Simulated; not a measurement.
Cell and atoms:

```xyz
4
Lattice="3.2344 0.0000 0.0000 0.0000 3.2344 0.0000 0.0000 0.0000 4.4652" Properties=species:S:1:pos:R:3 pbc="T T T"
Si    0.0000    0.0000    0.0000
C     1.6172    0.0000    1.1163
Si    1.6172    1.6172    2.2326
C     0.0000    1.6172    3.3489
```

Q: Interpret the file: composition, symmetry and coordination.

A: Its composition is SiC. It is body-centred tetragonal, space group I-4m2 (No. 119). With Z = 2, the cell contains 2 Si, 2 C. Si bonds to four C in a tetrahedral arrangement at 1.97 Å. C is coordinated by four Si in a tetrahedral arrangement at 1.97 Å. The bonds build a three-dimensional framework.

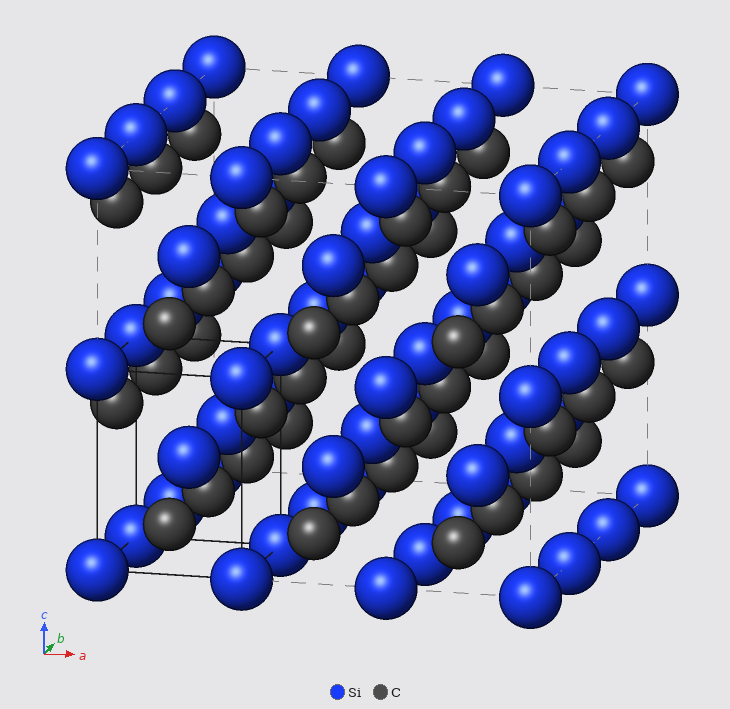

Spheres-only representation of a periodic structure, projected slightly off an axis. The solid frame is a single conventional unit cell within a 3×3×2 block. Colours: silicon blue, carbon dark grey.

Provenance: a structure as deposited in the Crystallography Open Database. The cell was then strained or its atoms displaced on purpose. It was run through an electronic-structure code as a DFT input.

At this level of theory the run's own cell isn't at rest (stretched, at -22 GPa), so its distances can differ from those at equilibrium, the more so the softer the solid.

Cost: the r2SCAN single point behind this (2 atoms in its input) took 2.2 s of wall time on 2 threads of Arm Neoverse V2, with a peak memory of 0.36 GiB. Command: `dft run input.yaml --threads 2 --pin off --max-ram 5120MiB --backend cpu --events-out ev --progress --plain --runs-dir out`. The host was shared with other jobs. The program was a development build.
